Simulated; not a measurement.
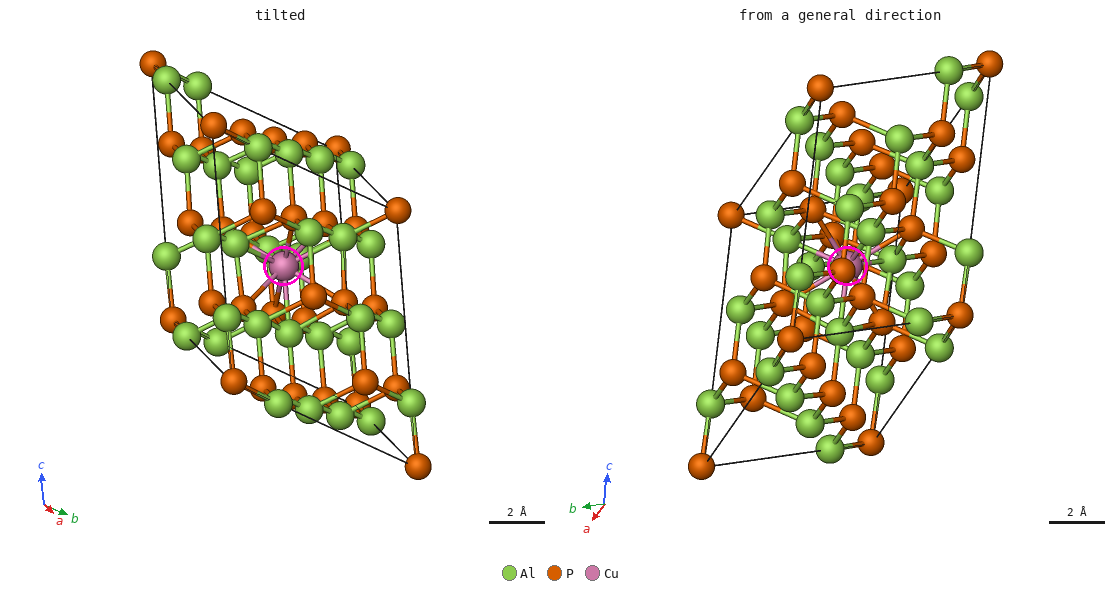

Ball-and-stick representation of a periodic structure, projected slightly off an axis and from a general direction. The supercell is drawn as a box. The host is AlP, in a cell of 32 sites, and the cell carries a charge of +1. A ring marks the defect's site.

### What imperfection does the supercell contain?

An interstitial copper atom. It is bonded to six P and four Al (about 2.7 Å to P, 2.5 Å to Al).

Theory: DFT PBE, scalar-relativistic, plane waves, PAW. Numerical settings: plane-wave cutoff 420 eV, k-points on a 2×2×2 grid, Gaussian smearing of 0.01 eV, collinear spins.

### Is there a net spin in the supercell?

No net moment.

The atoms were relaxed in the host's cell with the program, DFT PBE, scalar-relativistic, plane waves, PAW.

The PBE relaxation behind this (33 atoms in its input) took 50 s of wall time on 4 threads of Arm Neoverse V1, with a peak memory of 1.7 GiB. The machine was shared, and the program was a development build.
